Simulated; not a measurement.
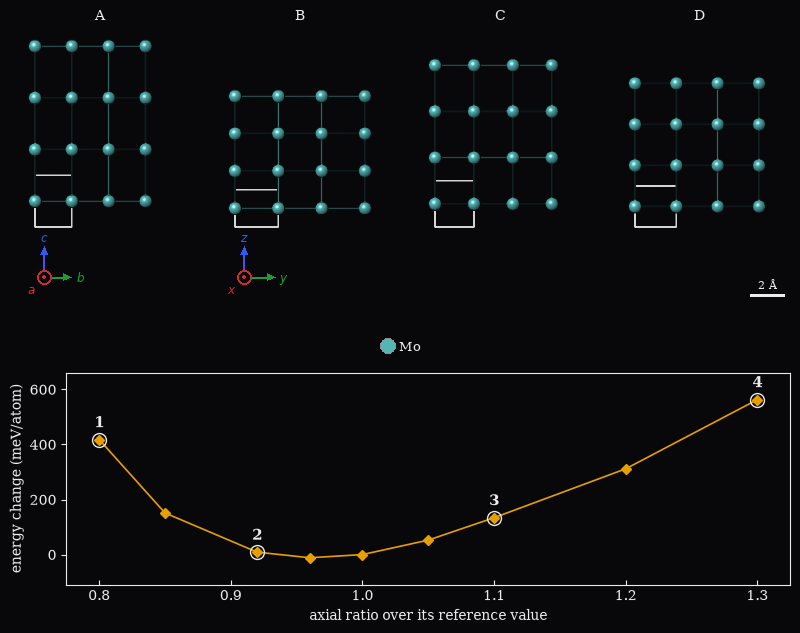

A scan of solid Mo (P6/mmm): the ratio of the cell's length along z to its lengths across, counted as 1 for the reference, is changed at fixed volume (a c/a path), with the atoms kept at their fractional coordinates. x, y and z are the Cartesian axes of the input. The frames are shuffled; the numbered points of the plot belong to them. Style: ball-and-stick. Shown: the cell of the calculation, repeated 3 × 3 × 4 with one cell outlined, along the a axis.

All numbers below come from DFT LDA, scalar-relativistic, plane waves, PAW. Settings: plane-wave cutoff 420 eV; k-point mesh 24 × 24 × 20; occupations gaussian; smearing width 0.15 eV; no spin polarisation. Energies (free energies at the smearing named) are counted from the cell as listed in its source, which wasn't relaxed.

> Match the frames to the points.

Point 1 is frame B (the relative ratio 0.80, 418 meV/atom); 2 is frame D (the relative ratio 0.92, 9 meV/atom); 3 is frame C (the relative ratio 1.10, 134 meV/atom); 4 is frame A (the relative ratio 1.30, 563 meV/atom). The lowest computed point lies at the relative ratio 0.96 (−12 meV/atom). The end points stand at 418 meV/atom (0.80) and 563 meV/atom (1.30). The unrelaxed reference is under a pressure of −8.4 GPa. The distortion keeps the space group P6/mmm. At the relative ratio 1.30 the cell of the drawing goes a 2.736 → 2.506 Å, b 2.736 → 2.506 Å, c 2.555 → 3.044 Å.

Time and hardware: 9 of the runs behind this (LDA single point) took 13 to 20 s of wall time each (median 14 s), on one thread of Intel Xeon at 2.5 GHz (Skylake/Cascade Lake). Launch command: `dft run input.yaml --threads 1 --pin off --max-ram 2560MiB --backend cpu --events-out ev --progress --plain --runs-dir out`. The hosts were shared, so the times are rough. The program was a development build.
